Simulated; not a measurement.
System: CoO, space group R-3m, 2 atoms in the primitive cell.

```xyz
2
Lattice="1.5055 0.8692 2.4399 -1.5055 0.8692 2.4399 0.0000 -1.7384 2.4399" Properties=species:S:1:pos:R:3 pbc="T T T"
Co    0.0000    0.0000    0.0000
O     0.0000    0.0000    3.6599
```

Level of theory: PBE, all-electron LAPW, collinear spin, ferromagnetic start, no spin-orbit coupling, 11×11×11 k mesh, Fermi-Dirac smearing of 0.05 eV.

What will the band structure look like? The path is Γ–L–B1.

A metal: 2 spin-up and 1 spin-down bands cross the Fermi level along this path. Bands cross the Fermi level on every line of the path. At B1 the nearest levels lie 0.39 eV below and 0.14 eV above the Fermi level.

The run ends ferromagnetic, with 2.90 μB a cell. A cell with one magnetic atom can't hold antiferromagnetic order, which such compounds often take. Semilocal functionals often make such compounds metallic where correlation or magnetic order opens a gap, which also shifts bond lengths. The cell is a database's computed one. Bands are joined in order of energy, so crossings between the computed points show as kinks or gaps. In reduced coordinates of the cell that was run, L is (0.5, 0, 0) and B1 is (0.5, 0.251, −0.251).

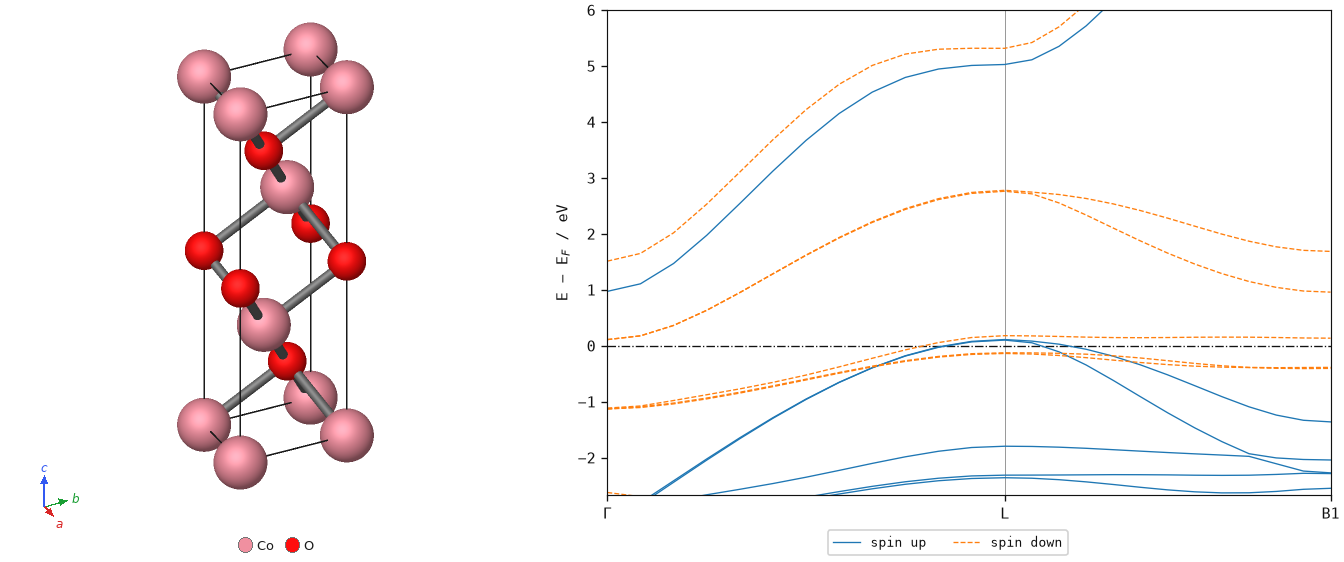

Band structure, beside the structure. Energies are counted from the Fermi level.

Cost: the PBE band structure behind this (2 atoms in its input) took 32 s of wall time on 2 threads of Intel Xeon Platinum 8488C (Sapphire Rapids), with a peak memory of 0.7 GiB. Launch command: `dft run input.yaml --threads 2 --pin off --max-ram 6144MiB --backend cpu --events-out ev --progress --plain --runs-dir out`. The host was shared, and the program was a development build.
